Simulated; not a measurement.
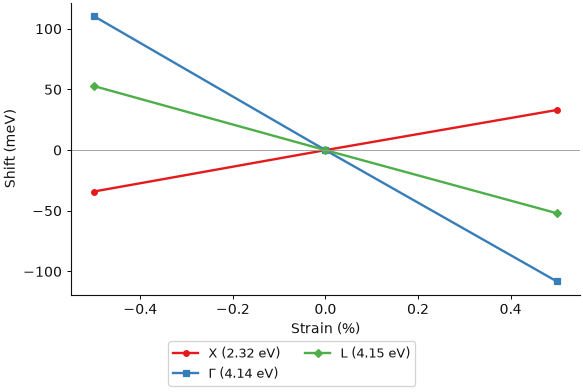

Shifts of the lowest conduction level at the points named, against the centre of the valence top at Γ (unstrained energies in the legend).

System: zincblende BeSe, space group F-43m, 2 atoms in the primitive cell, in a cell relaxed beforehand; cubic a = 5.128 Å. Here all lengths are changed by ±0.5 %, and the atoms are carried along without relaxing. Computed with an electronic-structure code: PBEsol, built-in PAW set, spin-orbit coupling, no magnetisation, 8×8×8 k mesh, 420 eV cutoff.

How fast does each conduction level move?

For each 1 % of strain: +67 meV at X, −219 meV at Γ and −105 meV at L. Over dlnV = 3 % that gives deformation potentials of +2.2 eV at X, −7.3 eV at Γ and −3.5 eV at L, against the valence top.

The PAW data sets were made with another functional. LDA, GGA and most meta-GGA functionals understate gaps.

Timing: 3 timed runs behind this (inputs of 2 atoms) took 9.8 to 10 s of wall time each, on one thread of Arm Neoverse V1. The hosts were shared with other jobs. The program was a development build.
